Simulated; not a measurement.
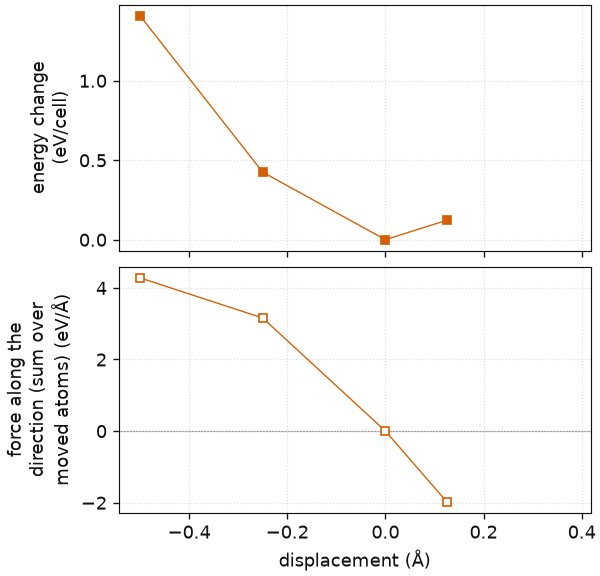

The plot gives the computed energy change and force along the direction (sum over moved atoms) against displacement for WC, space group P-6m2 (No. 187).

Structure:
```
CELL_PARAMETERS angstrom
2.92177 0.00000 0.00000
-1.46089 2.53033 0.00000
0.00000 0.00000 2.84708
ATOMIC_POSITIONS crystal
W 0.00000 0.00000 0.00000
C 0.66667 0.33333 0.50000
```

Computed with an electronic-structure code: all atoms of one element of a crystal moved along a line, all else fixed, by plane-wave density functional theory with PAW datasets, free energies less that of the undisturbed cell; scalar-relativistic. Level: PBE, no spin polarisation.

| setting | value |
| --- | --- |
| wave cutoff | 420 eV |
| k mesh | 24×24×22 |
| occupations | Gaussian |
| smearing width | 0.15 eV |
| k shift | (0, 0, 0) (mesh steps) |
| start | relaxed |
| moved element | C |
| direction | (0.7071, −0.7071, 0) (Cartesian unit vector) |

The point at displacement 0.375 Å is left out of the plot. What does the calculation give there?

```json
{"displacement (Å)": "0.375", "energy change (eV/cell)": "1.12", "force along the direction (sum over moved atoms) (eV/Å)": "-5.9"}
```

Timing: 5 of the runs behind this (PBE single point; inputs of 2 atoms) took 20 s to 2.2 min of wall time each (median 96 s), on one thread of Arm Neoverse V1. Launch command: `dft run input.yaml --threads 1 --pin off --max-ram 2560MiB --backend cpu --events-out ev --progress --plain --runs-dir out`. The hosts were shared with other jobs. The program was a development build.
